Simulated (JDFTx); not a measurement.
**A series of single points on PdTe**

System: PdTe (4 atoms in the cell).
Method: Kohn-Sham DFT of a periodic cell, PBEsol, PseudoDojo-SR-PBEsol-0.4.1-standard, no spin polarisation (JDFTx 1.7.0 (patched build)).

The 7 runs differ only in the geometry, by an even scaling of the cell at fixed fractional positions. The structure derives from an entry of the Crystallography Open Database.

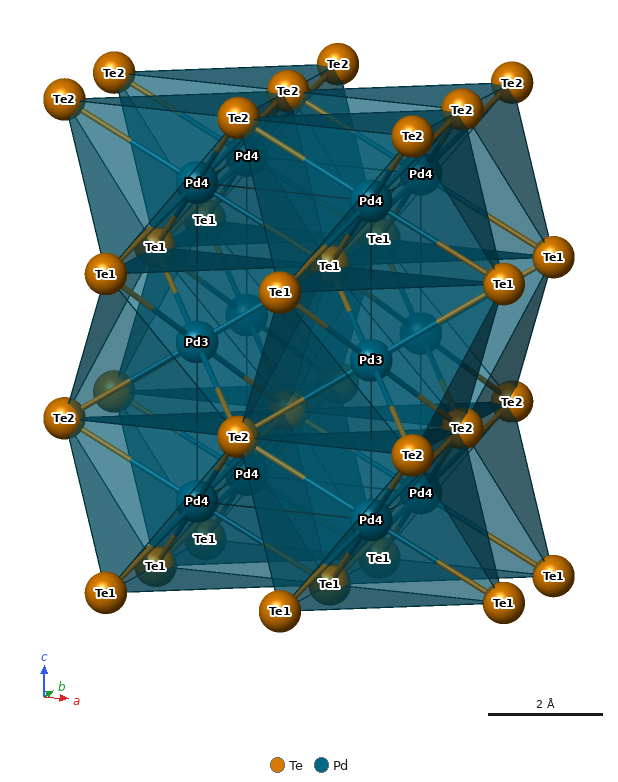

Figure 1. The structure of run 4 (polyhedral view of the cell of the calculation, seen slightly off an axis; polyhedra are completed across the faces of the cell; atoms are numbered from 1 in the order of the input). An atom can appear more than once, as a periodic image.

**Input of run 4**
```
lattice \
    7.8463318421    -3.9231659210     0.0000000000 \
    0.0000000000     6.7951227018     0.0000000000 \
    0.0000000000     0.0000000000    10.7183376063
coords-type Lattice
ion Te     0.6666666667     0.3333333333     0.7500000000 1
ion Te     0.3333333333     0.6666666667     0.2500000000 1
ion Pd     0.0000000000     0.0000000000     0.5000000000 1
ion Pd     0.0000000000     0.0000000000     0.0000000000 1

ion-species pseudo/Te.upf
ion-species pseudo/Pd.upf
elec-cutoff 41 328
elec-ex-corr gga-PBEsol
kpoint-folding 7 7 5
elec-smearing Fermi 0.0018374661
elec-n-bands 44
electronic-SCF nIterations 100 energyDiffThreshold 1e-09
electronic-minimize nIterations 30 energyDiffThreshold 1e-7
forces-output-coords Cartesian

dump-name run.$VAR
dump End Ecomponents EigStats BandEigs Kpoints Forces Stress
```

Command:
```bash
jdftx -c 1 -i TePd.in -o TePd.out
```

Run 5 differs from it as follows:
```diff
-    7.8463318421    -3.9231659210     0.0000000000 \
-    0.0000000000     6.7951227018     0.0000000000 \
-    0.0000000000     0.0000000000    10.7183376063
+    7.8982958190    -3.9491479095     0.0000000000 \
+    0.0000000000     6.8401248259     0.0000000000 \
+    0.0000000000     0.0000000000    10.7893220433
```

**Results, with one run withheld**

```tsv
run	volume per atom (Å³)	free energy per atom, from the lowest run given (meV)	pressure (GPa)
1	19.900	28.55	7.99
2	20.324	11.57	4.87
3	20.747	2.35	2.11
4	21.171	0.00	−0.34
5	21.594	?	?
6	22.018	12.84	−4.40
7	22.441	26.67	−6.09
```

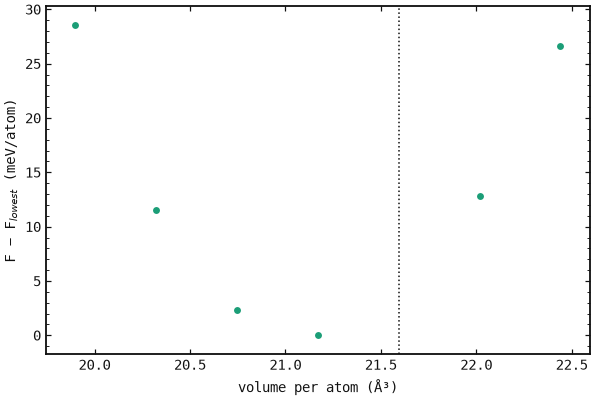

Figure 2. Free energy per atom of the runs given; the dotted line marks run 5.

What should run 5 give?

A cubic polynomial in V^(−2/3) (the Birch–Murnaghan form), fitted to the 6 runs given, misses them by at most 0.01 meV per atom. With x = V^(−2/3) − 0.13109 Å⁻², it reads F = −0.015393 + 379.89 x + 1.0087e+06 x² + 4.2006e+06 x³ (meV per atom). At run 5 it gives 3.72 meV per atom, and the run itself gives 3.73. The slope of the fit gives a pressure −dF/dV of −2.47 GPa there, and the run prints −2.50 GPa. The fit has its minimum at 21.115 Å³ per atom, where V d²F/dV² gives 116 GPa. Cell shape and fractional positions are held, so this is the stiffness under even scaling; the relaxed bulk modulus wasn't computed.

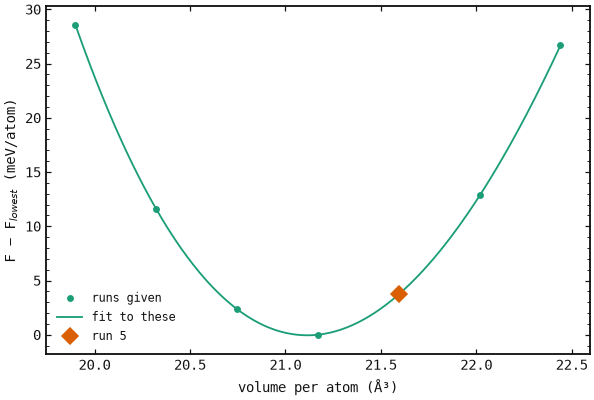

Figure 3. The fit and the withheld run.

**Some lines of the output (run 5)**
```
[...]
unit cell volume = 582.897
     Etot =     -443.4680369971525806
        F =     -443.4686855945462867
	HOMO-LUMO gap: +0.006116
	Optical gap  : +0.009714 at state 13 ( [ +0.142857 +0.142857 +0.200000 ] spin 0 )
```

Timing: 7 timed runs behind this (PBEsol equation of state; inputs of 4 atoms) took 6.7 to 7.2 min of wall time each (median 6.9 min), on one thread of Arm Neoverse V1. The hosts were shared with other jobs, which can slow a run.
